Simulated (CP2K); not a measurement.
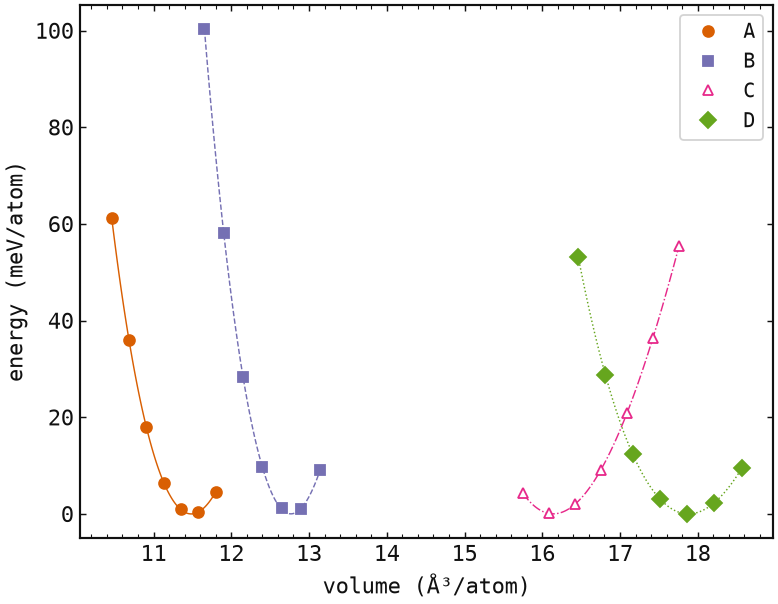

Plotted: energy against volume, with one curve for each compound, for AlAu, BePd, InPd and SiRu (all in space group Pm-3m (No. 221)). The labels are replaced by letters.

Method: DFT in Gaussian orbitals with a plane-wave density, no spin polarisation; energies at scaled volumes of the given cell, shape and fractions fixed, counted from the fit's minimum, third-order Birch-Murnaghan fit (CP2K 2026.2). Level: r2SCAN.

occupations Fermi–Dirac; potentials GTH SCAN with UZH TZVP basis.

Q: Which letter stands for which compound?

A: A: BePd; B: SiRu; C: AlAu; D: InPd.

Note: spin-orbit coupling left out, heavy elements (AlAu).

Timing: 4 timed runs behind this (r2SCAN equation of state; inputs of 2 atoms) took 9.5 to 27 min of wall time each, on one thread of various Arm Neoverse and Intel Xeon processors. The hosts were shared with other jobs.
